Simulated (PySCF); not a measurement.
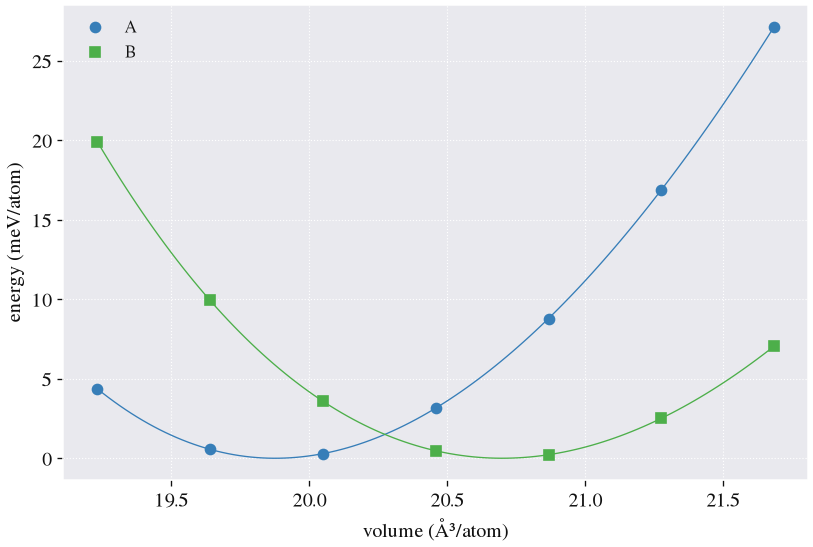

The figure compares two calculations of the energy against volume, each curve from its own zero. The first is for AgCl, space group Fm-3m (No. 225).

The cell holds 2 atoms.

Calculation (PySCF 2.14.0): periodic DFT in Gaussian orbitals, no spin polarisation; energies at scaled volumes of the given cell, shape and fractions fixed, counted from the fit's minimum, third-order Birch-Murnaghan fit. Level: LDA.

```
         setting                                                            value
          k mesh                                                            4×4×4
     occupations                                                      Fermi–Dirac
  smearing width                                                          0.05 eV
      potentials                                           DZVP MOLOPT SR/GTH PBE
  density cutoff                                                            77 Ha
program settings  basis Ag DZVP-MOLOPT-SR-GTH-q11, basis Cl DZVP-MOLOPT-SR-GTH-q7
```

In the second, the level changes from LDA to PBEsol.

Question: Which of A and B is the second calculation, and what did the change do?

Answer: B. The equilibrium volume rises from 19.88 to 20.70 Å³/atom (+4.1 %) and the bulk modulus falls from 62.7 to 52.8 GPa (−16 %).

For both, limits of the calculation: coarse k mesh.

V0 and the bulk modulus come from third-order Birch–Murnaghan fits.

Time and hardware: of two timed runs behind this (inputs of 2 atoms), the shorter needed 6.6 min of wall time and the longer 7.6 min, on 4 threads of AMD EPYC 7R43 (Zen 3). The hosts were shared, so the times are rough.
